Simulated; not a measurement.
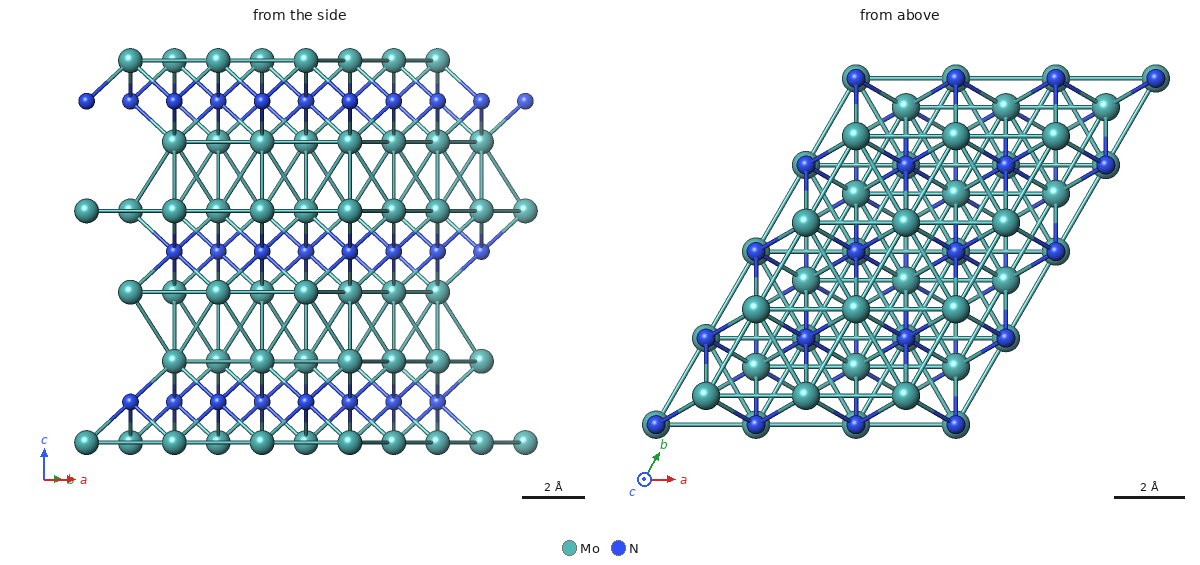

A ball-and-stick picture of a periodic slab, seen from the side and from above. The surface normal points up in side views; the vacuum is left out. 3×4 cells are drawn in the plane, with atoms at the edges repeated.

The cell holds 6 Mo, 3 N.

> What is exposed at the top and at the bottom?

The top face ends in Mo, the bottom face in Mo. The two faces are alike.

> What height do the atoms span?

About 13 Å from the lowest to the highest atom.

> Name the atomic layers in order from the top face down.

Nine planes: Mo / N / Mo / Mo / N / Mo / Mo / N / Mo.

It goes back to a structure listed in the Materials Project. The crystal was then opened or pressed together across a cut. It went into a calculation with the program.

The PBEsol single point behind this (9 atoms in its input) needed 30 s (wall time) on 2 threads of Intel Xeon 6975P-C (Granite Rapids), with a peak memory of 1 GiB. The host was shared with other jobs. The program was a development build.
